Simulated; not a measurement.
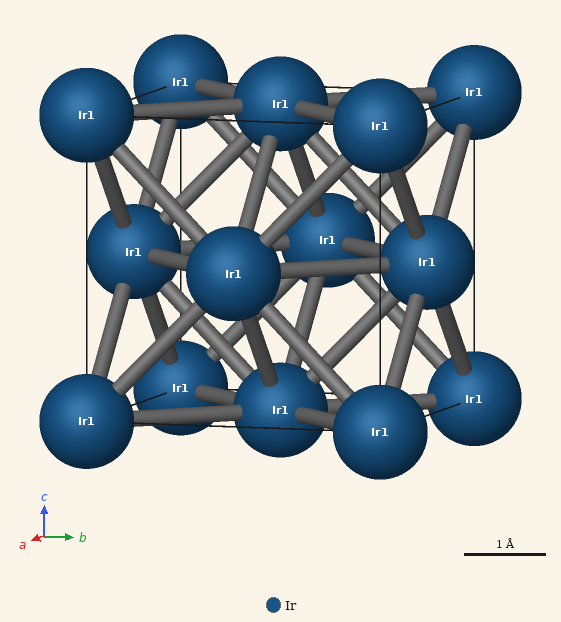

Figure 1. The structure (ball-and-stick view of the cell 4 times as large as that of the calculation, set on its symmetry axes, seen slightly off an axis; atoms are numbered from 1 in the order of the input). An atom can appear more than once, as a periodic image. Near neighbours in the periodic cell (some may lie outside the picture): Ir has 12 Ir at 2.70 Å.

**From Ir to Rh**

System: Ir (1 atom in the cell).
Method of run 1: DFT PBE, scalar-relativistic, plane waves, PAW, no spin polarisation.
System of run 2: Rh (1 atom in the cell).

On run 1: The structure was made by swapping elements on the sites of another compound; it need not be a known phase. On run 2: The structure derives from a Materials Project entry. Text and figures count atoms from 1; the logs count them from 0 in places.

Input file, run 1:
```yaml
crystal:
  lattice:
    - [0.0, 1.9057899381, 1.9057899381]
    - [1.9057899381, 0.0, 1.9057899381]
    - [1.9057899381, 1.9057899381, 0.0]
  atoms:
    - { symbol: Ir, position: [0.0, 0.0, 0.0] }
basis:
  ecutwfc: 420
kpoints:
  mp_grid: { grid: [8, 8, 8] }
hamiltonian:
  xc: pbe
scf:
  occupations: { method: gaussian, width: 0.1 }
output:
  forces: true
  stress: true
  eigenvalues: true
```

Launched with:
```bash
dft run input.yaml --threads 1 --pin off --max-ram 2560MiB --backend cpu --events-out ev --progress --plain --runs-dir out
```

Hardware: 1 thread of Arm Neoverse V1, 24 GiB of memory available, shared host.

Output, shortened to warnings, some set-up lines, iterations and results (run 1):
```
Basis set: ecut = 420 eV, 283 PW (Γ), exchange–correlation on 40×40×40 points (8 copies of the dense FFT grid, shifted against one another)
Symmetry: 48 space group operations
k-points: 29 of 512
Initial density: superposition of atomic densities (neutral atoms: chi_scale 0, normalization atom), corrected by the library's trained network
[...]
SCF iter   1: F=—  HF=-11935.199062 eV  |F-HF|=—  |Δ(HF+E_count)|=         —  Δρ=7.24e-3  dr2=1.30e-3  ethr=1.77e-3  ⟨swp⟩=5.0  Hψ=1899  notcnv=0
SCF iter   2: F=—  HF=-11935.199407 eV  |F-HF|=—  |Δ(HF+E_count)|=   3.45e-4  Δρ=3.38e-3  dr2=2.50e-4  ethr=7.66e-6  ⟨swp⟩=2.0  Hψ=690  notcnv=0
SCF iter   3: F=—  HF=-11935.199630 eV  |F-HF|=—  |Δ(HF+E_count)|=   2.24e-4  Δρ=6.01e-4  dr2=2.85e-5  ethr=1.47e-6  ⟨swp⟩=2.7  Hψ=497  notcnv=0
SCF iter   4: F=—  HF=-11935.199628 eV  |F-HF|=—  |Δ(HF+E_count)|=   2.52e-6  Δρ=1.03e-4  dr2=4.07e-7  ethr=1.68e-7  ⟨swp⟩=2.4  Hψ=538  notcnv=0
SCF iter   5: F=-11935.199628 eV  HF=-11935.199628 eV  |F-HF|=1.99e-9  |Δ(HF+E_count)|=   4.58e-7  Δρ=1.39e-5  dr2=9.41e-9  ethr=2.39e-9  ⟨swp⟩=2.0  Hψ=494  notcnv=0
SCF iter   6: F=-11935.199628 eV  HF=-11935.199628 eV  |F-HF|=7.57e-10  |Δ(HF+E_count)|=  9.30e-10  Δρ=4.65e-6  dr2=1.52e-9  ethr=5.54e-11  ⟨swp⟩=3.0  Hψ=1240  notcnv=0
SCF 1 converged in 6 iterations: F = -11935.199628 eV  dr2 = 1.52e-9
SCF converged after 6 iterations
Free energy (F): -11935.199628 eV
Harris-Foulkes:  -11935.199628 eV  (|F-HF|=7.57e-10)
Internal energy: -11935.191273 eV  (E = F + TS)
E sigma→0 (E₀):  -11935.195450 eV
Entropy (-TS):   -0.008356 eV (-8.356 meV/atom)
Fermi energy:    26.595716 eV
--- Per-component energies (eV) ---
  E_band       = -71.835918
  E_kinetic    = 624.748710
  E_local      = -1038.891440  (includes V_loc(G=0)·N_el)
  E_nonlocal   = 72.725768
  E_hartree    = 401.339646
  E_xc         = -268.657611
  E_vxc        = -301.032564  (∫ρ·V_xc dr)
  E_paw        = -9223.571390  (= ΣΔE_a)
  E_vpaw       = -232.066808  (= ΣTr[D̂ρ^β])
  E_aug_tail   = 0.000053  (compensation charges beyond the density's cutoff)
  E_ewald      = -2502.885008
  E_smearing   = -0.008356  (= −TS)
  E_closure    = 0.000000  (closes the sum)
  Σ components = -11935.199628   (vs F -11935.199628, Δ=0.00e0)
--- Forces (eV/Å), atoms counted from 1 ---
  atom   1  Ir     0.00000000     0.00000000     0.00000000
  max |Σ_I F_I| component: 1.11e-31 eV/Å
--- Stress (GPa, compression-positive) ---
       19.567960      -0.000000       0.000000
        0.000000      19.567960       0.000000
       -0.000000       0.000000      19.567960
  P = ⅓ Tr σ = 19.5680 GPa (195.680 kbar)
```

The input of run 2 differs as follows (lines with − go, lines with + come):
```diff
-    - [0.0, 1.9057899381, 1.9057899381]
-    - [1.9057899381, 0.0, 1.9057899381]
-    - [1.9057899381, 1.9057899381, 0.0]
+    - [0.0, 1.9029860865, 1.9029860865]
+    - [1.9029860865, 0.0, 1.9029860865]
+    - [1.9029860865, 1.9029860865, 0.0]
-    - { symbol: Ir, position: [0.0, 0.0, 0.0] }
+    - { symbol: Rh, position: [0.0, 0.0, 0.0] }
```

Predict how the results change.

The total energies belong to different systems, so their difference says nothing on which is more stable or more accurate. The pressure goes from 19.57 to 5.92 GPa. The volume per atom goes from 13.84 to 13.78 Å³. The number of SCF iterations is the same.

Output, shortened to warnings, some set-up lines, iterations and results (run 2):
```
Basis set: ecut = 420 eV, 283 PW (Γ), exchange–correlation on 36×36×36 points (8 copies of the dense FFT grid, shifted against one another)
Symmetry: 48 space group operations
k-points: 29 of 512
Initial density: superposition of atomic densities (neutral atoms: chi_scale 0, normalization atom), corrected by the library's trained network
[...]
SCF iter   1: F=—  HF=-6402.857512 eV  |F-HF|=—  |Δ(HF+E_count)|=         —  Δρ=7.34e-3  dr2=2.34e-3  ethr=1.77e-3  ⟨swp⟩=4.9  Hψ=2038  notcnv=0
SCF iter   2: F=—  HF=-6402.857347 eV  |F-HF|=—  |Δ(HF+E_count)|=   1.65e-4  Δρ=3.35e-3  dr2=3.04e-4  ethr=1.38e-5  ⟨swp⟩=2.4  Hψ=777  notcnv=0
SCF iter   3: F=—  HF=-6402.857328 eV  |F-HF|=—  |Δ(HF+E_count)|=   1.94e-5  Δρ=1.66e-3  dr2=5.45e-5  ethr=1.79e-6  ⟨swp⟩=2.6  Hψ=571  notcnv=0
SCF iter   4: F=—  HF=-6402.857341 eV  |F-HF|=—  |Δ(HF+E_count)|=   1.29e-5  Δρ=7.26e-4  dr2=1.11e-5  ethr=3.21e-7  ⟨swp⟩=1.0  Hψ=366  notcnv=0
SCF iter   5: F=—  HF=-6402.857343 eV  |F-HF|=—  |Δ(HF+E_count)|=   2.63e-6  Δρ=1.55e-4  dr2=5.44e-7  ethr=6.51e-8  ⟨swp⟩=1.9  Hψ=583  notcnv=0
SCF iter   6: F=-6402.857343 eV  HF=-6402.857343 eV  |F-HF|=3.14e-10  |Δ(HF+E_count)|=   1.27e-7  Δρ=1.65e-5  dr2=6.16e-9  ethr=5.88e-10  ⟨swp⟩=5.5  Hψ=1846  notcnv=0
SCF 1 converged in 6 iterations: F = -6402.857343 eV  dr2 = 6.16e-9
SCF converged after 6 iterations
Free energy (F): -6402.857343 eV
Harris-Foulkes:  -6402.857343 eV  (|F-HF|=3.14e-10)
Internal energy: -6402.847702 eV  (E = F + TS)
E sigma→0 (E₀):  -6402.852523 eV
Entropy (-TS):   -0.009641 eV (-9.641 meV/atom)
Fermi energy:    22.359520 eV
--- Per-component energies (eV) ---
  E_band       = -85.751428
  E_kinetic    = 573.695953
  E_local      = -1567.148328  (includes V_loc(G=0)·N_el)
  E_nonlocal   = 354.739412
  E_hartree    = 551.459803
  E_xc         = -222.031450
  E_vxc        = -278.750980  (∫ρ·V_xc dr)
  E_paw        = -3586.991196  (= ΣΔE_a)
  E_vpaw       = -271.207363  (= ΣTr[D̂ρ^β])
  E_aug_tail   = 0.000853  (compensation charges beyond the density's cutoff)
  E_ewald      = -2506.572748
  E_smearing   = -0.009641  (= −TS)
  E_closure    = 0.000000  (closes the sum)
  Σ components = -6402.857343   (vs F -6402.857343, Δ=0.00e0)
--- Forces (eV/Å), atoms counted from 1 ---
  atom   1  Rh    -0.00000000    -0.00000000     0.00000000
  max |Σ_I F_I| component: 4.11e-32 eV/Å
--- Stress (GPa, compression-positive) ---
        5.924825      -0.000000       0.000000
        0.000000       5.924825      -0.000000
       -0.000000      -0.000000       5.924825
  P = ⅓ Tr σ = 5.9248 GPa (59.248 kbar)
```

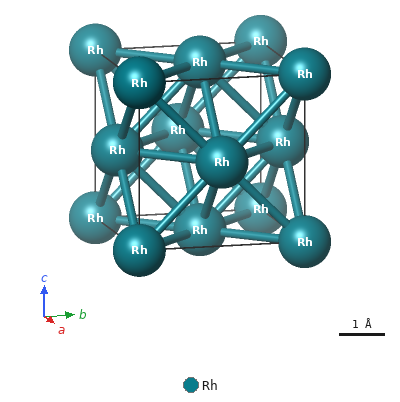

Figure 2. The input structure of run 2 (ball-and-stick view of the cell 4 times as large as that of the calculation, set on its symmetry axes, seen slightly off an axis). An atom can appear more than once, as a periodic image.

The two runs side by side:

| quantity | run 1 | run 2 |
| --- | --- | --- |
| outcome | converged | converged |
| free energy per atom (eV) | −11935.1996 | −6402.8573 |
| energy per atom, smearing taken to zero (eV) | −11935.1955 | −6402.8525 |
| gap on the mesh (eV) | 0.00 | 0.00 |
| pressure (GPa) | 19.57 | 5.92 |
| volume per atom (Å³) | 13.84 | 13.78 |
| largest force (eV/Å) | 0.000 | 0.000 |
| SCF iterations | 6 | 6 |
| irreducible k-points | 29 | 29 |
| plane waves at Γ | 283 | 283 |
| wall time (shared host) | 0.55 s | 0.53 s |

For run 1: Spin–orbit coupling is left out, which matters for Ir. The cell is under a pressure of 19.6 GPa at this level, so it is not at its volume of zero pressure. For run 2: The cell is under a pressure of 5.9 GPa at this level, so it is not at its volume of zero pressure.
